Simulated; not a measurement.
**Hf: one change and its effect**

System: Hf (P6₃/mmc, 2 atoms in the cell).
Method of run 1: Kohn-Sham DFT of a periodic cell, LDA, built-in PAW, no spin polarisation.

The structure derives from an entry of the Crystallography Open Database. Text and figures count atoms from 1; the logs count them from 0 in places.

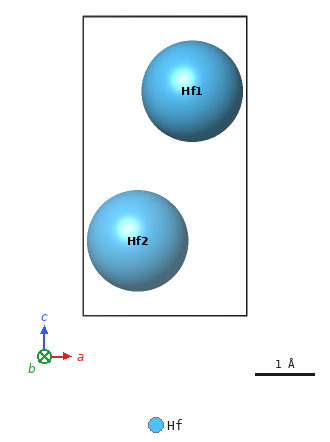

Fig. 1: The structure as given in the input (spheres-only view of the cell of the calculation, along the b axis; atoms are numbered from 1 in the order of the input).

**Input, run 1**
```yaml
crystal:
  lattice:
    - [3.2593963094, 0.0, 0.0]
    - [-1.6296981547, 2.822720005, 0.0]
    - [0.0, 0.0, 5.1569977332]
  atoms:
    - { symbol: Hf, position: [0.6666666667, 0.3333333333, 0.75] }
    - { symbol: Hf, position: [0.3333333333, 0.6666666667, 0.25] }
hamiltonian:
  xc: lda
  pseudopotentials: { kind: paw }
kpoints:
  mp_grid: { grid: [10, 10, 5] }
scf:
  occupations: { method: fermi_dirac, width: 0.05 }
output:
  forces: true
  stress: true
  eigenvalues: true
```

Command:
```bash
dft run input.yaml --threads 2 --pin off --max-ram 5632MiB --backend cpu --events-out ev --progress --plain --runs-dir out
```

Hardware: 2 threads of Arm Neoverse V1, 24 GiB of memory available, shared host.

**Output, shortened to warnings, some set-up lines, iterations and results (run 1)**
```
Basis set: ecut = 420 eV, 965 PW (Γ)
Symmetry: 24 space group operations
k-points: 42 of 500
Initial density: superposition of atomic densities (neutral atoms: chi_scale 0, normalization atom), corrected by the library's trained network
[...]
SCF iter   1: F=—  HF=-30953.471900 eV  |F-HF|=—  |Δ(HF+E_count)|=         —  Δρ=4.55e-3  dr2=5.79e-3  ethr=1.77e-3  ⟨swp⟩=4.6  Hψ=4457  notcnv=0
SCF iter   2: F=—  HF=-30953.471573 eV  |F-HF|=—  |Δ(HF+E_count)|=   3.27e-4  Δρ=2.82e-3  dr2=2.55e-3  ethr=1.11e-5  ⟨swp⟩=2.2  Hψ=2486  notcnv=0
SCF iter   3: F=—  HF=-30953.471535 eV  |F-HF|=—  |Δ(HF+E_count)|=   3.80e-5  Δρ=1.07e-3  dr2=6.20e-4  ethr=4.90e-6  ⟨swp⟩=2.1  Hψ=1940  notcnv=0
SCF iter   4: F=—  HF=-30953.471221 eV  |F-HF|=—  |Δ(HF+E_count)|=   3.15e-4  Δρ=3.60e-4  dr2=3.86e-5  ethr=1.19e-6  ⟨swp⟩=2.1  Hψ=2397  notcnv=0
SCF iter   5: F=—  HF=-30953.471216 eV  |F-HF|=—  |Δ(HF+E_count)|=   4.52e-6  Δρ=5.75e-5  dr2=1.89e-6  ethr=7.42e-8  ⟨swp⟩=2.3  Hψ=2445  notcnv=0
SCF iter   6: F=—  HF=-30953.471215 eV  |F-HF|=—  |Δ(HF+E_count)|=   9.94e-7  Δρ=1.73e-5  dr2=1.52e-7  ethr=3.64e-9  ⟨swp⟩=2.3  Hψ=2287  notcnv=0
SCF iter   7: F=-30953.471215 eV  HF=-30953.471215 eV  |F-HF|=2.64e-9  |Δ(HF+E_count)|=   5.13e-8  Δρ=3.46e-6  dr2=6.19e-9  ethr=1.92e-10  ⟨swp⟩=6.2  Hψ=5947  notcnv=0
SCF 1 converged in 7 iterations: F = -30953.471215 eV  dr2 = 6.19e-9
SCF converged after 7 iterations
Free energy (F): -30953.471215 eV
Harris-Foulkes:  -30953.471215 eV  (|F-HF|=2.64e-9)
Internal energy: -30953.458205 eV  (E = F + TS)
E sigma→0 (E₀):  -30953.464710 eV
Entropy (-TS):   -0.013010 eV (-6.505 meV/atom)
Fermi energy:    18.315523 eV
--- Per-component energies (eV) ---
  E_band       = -16.787812
  E_kinetic    = 844.880089
  E_local      = -10485.600019  (includes V_loc(G=0)·N_el)
  E_nonlocal   = -2466.453044
  E_hartree    = 4895.113258
  E_xc         = -593.069692
  E_vxc        = -530.420879  (∫ρ·V_xc dr)
  E_paw        = -13370.392368  (= ΣΔE_a)
  E_vpaw       = 2830.583735  (= ΣTr[D̂ρ^β])
  E_aug_tail   = -0.000003  (compensation charges beyond the density's cutoff)
  E_ewald      = -9782.850911
  E_core_change = 4.914485  (= ΣΔE_core)
  E_smearing   = -0.013010  (= −TS)
  E_closure    = -0.000000  (closes the sum)
  Σ components = -30953.471215   (vs F -30953.471215, Δ=0.00e0)
--- Forces (eV/Å), atoms counted from 1 ---
  atom   1  Hf     0.00000000     0.00000000     0.00000000
  atom   2  Hf     0.00000000    -0.00000000    -0.00000000
  max |Σ_I F_I| component: 2.78e-17 eV/Å
--- Stress (GPa, compression-positive) ---
      -12.383164       0.000000      -0.000000
        0.000000     -12.383164      -0.000000
       -0.000000      -0.000000     -13.111975
  P = ⅓ Tr σ = -12.6261 GPa (-126.261 kbar)
```

The input of run 2 differs as follows (lines with − go, lines with + come):
```diff
-  xc: lda
+  xc: r2scan
```

Predict how the results change.

The total energies belong to different methods, so their difference says nothing on which is more stable or more accurate. The pressure goes from −12.63 to −5.88 GPa. The functional changes from LDA to r2SCAN. The number of SCF iterations is the same. The default cutoff goes from 420 to 500 eV with the change. The plane waves at Γ go from 965 to 1177.

**Output, shortened to warnings, some set-up lines, iterations and results (run 2)**
```
Basis set: ecut = 500 eV, 1177 PW (Γ), exchange–correlation on 96×96×160 points (64 copies of the dense FFT grid, shifted against one another)
Symmetry: 24 space group operations
k-points: 42 of 500
Initial density: superposition of atomic densities (neutral atoms: chi_scale 0, normalization atom), corrected by the library's trained network
[...]
SCF iter   1: F=—  HF=-31466.063514 eV  |F-HF|=—  |Δ(HF+E_count)|=         —  Δρ=9.01e-3  dr2=2.12e-2  dr2_τ=3.75e-2  ethr=1.77e-3  ⟨swp⟩=3.7  Hψ=4353  notcnv=0
SCF iter   2: F=—  HF=-31466.069284 eV  |F-HF|=—  |Δ(HF+E_count)|=   5.77e-3  Δρ=4.18e-3  dr2=5.87e-3  dr2_τ=1.77e-3  ethr=4.07e-5  ⟨swp⟩=2.8  Hψ=3416  notcnv=0  defer=6
SCF iter   3: F=—  HF=-31466.069262 eV  |F-HF|=—  |Δ(HF+E_count)|=   2.15e-5  Δρ=3.38e-3  dr2=3.72e-3  dr2_τ=3.04e-4  ethr=1.13e-5  ⟨swp⟩=2.5  Hψ=2503  notcnv=0  defer=6
SCF iter   4: F=—  HF=-31466.070891 eV  |F-HF|=—  |Δ(HF+E_count)|=   1.63e-3  Δρ=3.98e-4  dr2=6.86e-5  dr2_τ=5.52e-6  ethr=7.15e-6  ⟨swp⟩=2.0  Hψ=2386  notcnv=0  defer=6
SCF iter   5: F=—  HF=-31466.070879 eV  |F-HF|=—  |Δ(HF+E_count)|=   1.21e-5  Δρ=1.22e-4  dr2=8.53e-6  dr2_τ=5.20e-7  ethr=1.32e-7  ⟨swp⟩=2.0  Hψ=2108  notcnv=0  defer=6
SCF iter   6: F=—  HF=-31466.070879 eV  |F-HF|=—  |Δ(HF+E_count)|=   3.47e-7  Δρ=3.06e-5  dr2=4.26e-7  dr2_τ=5.88e-8  ethr=1.64e-8  ⟨swp⟩=2.0  Hψ=2435  notcnv=0  defer=6
SCF iter   7: F=-31466.070879 eV  HF=-31466.070879 eV  |F-HF|=1.69e-8  |Δ(HF+E_count)|=   4.35e-8  Δρ=8.52e-6  dr2=4.15e-8  dr2_τ=4.67e-9  ethr=1.92e-10  ⟨swp⟩=5.9  Hψ=5798  …
SCF 1 converged in 7 iterations: F = -31466.070879 eV  dr2 = 4.15e-8
SCF converged after 7 iterations
Free energy (F): -31466.070879 eV
Harris-Foulkes:  -31466.070879 eV  (|F-HF|=1.69e-8)
Internal energy: -31466.057437 eV  (E = F + TS)
E sigma→0 (E₀):  -31466.064158 eV
Entropy (-TS):   -0.013442 eV (-6.721 meV/atom)
Fermi energy:    18.587466 eV
--- Per-component energies (eV) ---
  E_band       = -31.085844
  E_kinetic    = 844.025927
  E_local      = -10457.611972  (includes V_loc(G=0)·N_el)
  E_nonlocal   = -2498.107210
  E_hartree    = 4895.980924
  E_xc         = -564.949571
  E_vxc        = -583.924838  (∫ρ·V_xc dr)
  E_paw        = -13903.187665  (= ΣΔE_a)
  E_vpaw       = 2843.827586  (= ΣTr[D̂ρ^β])
  E_aug_tail   = -0.000002  (compensation charges beyond the density's cutoff)
  E_vtau       = 28.746945  (kinetic-family band-sum trace: ∫τ·v_τ [+ j·A + Jᵃ·Aᵃ] dr)
  E_ewald      = -9782.850911
  E_core_change = 0.643044  (= ΣΔE_core)
  E_smearing   = -0.013442  (= −TS)
  E_closure    = 0.000000  (closes the sum)
  Σ components = -31466.070879   (vs F -31466.070879, Δ=0.00e0)
--- Forces (eV/Å), atoms counted from 1 ---
  atom   1  Hf     0.00000000     0.00000000     0.00000000
  atom   2  Hf     0.00000000    -0.00000000    -0.00000000
  max |Σ_I F_I| component: 5.55e-17 eV/Å
--- Stress (GPa, compression-positive) ---
       -5.718036      -0.000000      -0.000000
       -0.000000      -5.718036      -0.000000
       -0.000000      -0.000000      -6.200598
  P = ⅓ Tr σ = -5.8789 GPa (-58.789 kbar)
```

**The two runs side by side**

| quantity | run 1 | run 2 |
| --- | --- | --- |
| outcome | converged | converged |
| free energy per atom (eV) | −15476.7356 | −15733.0354 |
| energy per atom, smearing taken to zero (eV) | −15476.7324 | −15733.0321 |
| gap on the mesh (eV) | 0.00 | 0.00 |
| pressure (GPa) | −12.63 | −5.88 |
| largest force (eV/Å) | 0.000 | 0.000 |
| SCF iterations | 7 | 7 |
| irreducible k-points | 42 | 42 |
| plane waves at Γ | 965 | 1177 |
| wall time (shared host) | 1.7 s | 4.2 s |

For both runs: Spin–orbit coupling is left out, which matters for Hf. For run 1: The cell is under a tension of 12.6 GPa at this level, so it is not at its volume of zero pressure. For run 2: The cell is under a tension of 5.9 GPa at this level, so it is not at its volume of zero pressure.
